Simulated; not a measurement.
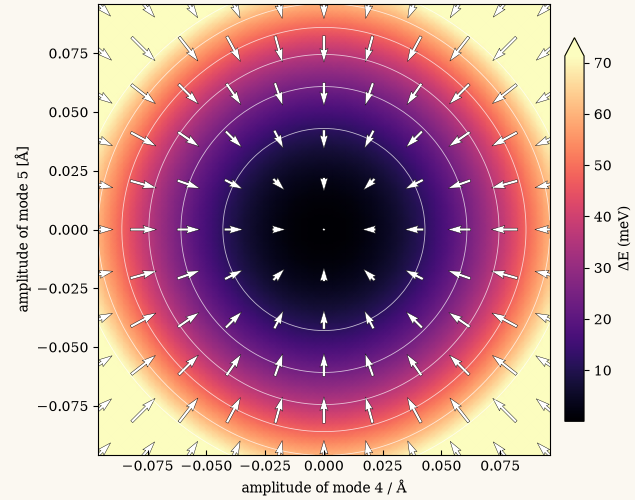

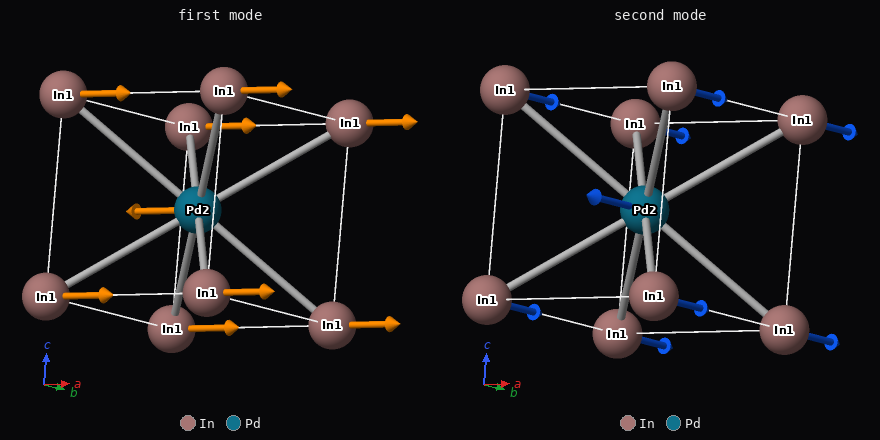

Energy landscape of InPd (Pm-3m, No. 221; 2 atoms in the cell). The energy is mapped over two normal modes frozen in (zone-centre modes of the 2-atom cell of this scan). First axis: amplitude of mode 4 (131 cm⁻¹), largest displacement. Second axis: amplitude of mode 5 (131 cm⁻¹), largest displacement. Nothing is relaxed (the cell and all other modes fixed). The grid has 11 × 11 points; 21 points were computed and 100 follow by symmetry. Points are written as (first, second). All energies are given in meV per cell relative to the lowest grid point. Theory: DFT PBE, scalar-relativistic, plane waves, PAW. Settings: cutoff 420 eV, k-mesh 14×14×14, gaussian smearing 0.15 eV, no spin polarisation.

The picture shows a smooth colour map with a few white contour lines, arrows along the force (downhill), their lengths compressed, one colour for all values above the top of the scale. Between grid points the surface is interpolated. The second picture is the structure at the lowest point

**Summarise what can be read from the map.**

The lowest grid point is at (0.000 Å, 0.000 Å). It is the only kind of minimum in the scanned range. The highest grid point, (−0.096 Å, −0.096 Å), lies 130 meV above the lowest.

Grid values (meV):

```csv
"second ↓, first →",−0.096,−0.077,−0.058,−0.038,−0.019,0.000,0.019,0.038,0.058,0.077,0.096
0.096,130,105,85,71,63,60,63,71,85,105,130
0.077,105,81,62,49,41,38,41,49,62,81,105
0.058,85,62,44,32,24,22,24,32,44,62,85
0.038,71,49,32,19,12,10,12,19,32,49,71
0.019,63,41,24,12,5,2,5,12,24,41,63
0.000,60,38,22,10,2,0,2,10,22,38,60
−0.019,63,41,24,12,5,2,5,12,24,41,63
−0.038,71,49,32,19,12,10,12,19,32,49,71
−0.058,85,62,44,32,24,22,24,32,44,62,85
−0.077,105,81,62,49,41,38,41,49,62,81,105
−0.096,130,105,85,71,63,60,63,71,85,105,130
```

Time for the 21 points that were run: 5.8 min on 1 thread of Intel(R) Xeon(R) 6975P-C (Granite Rapids) (shared host).
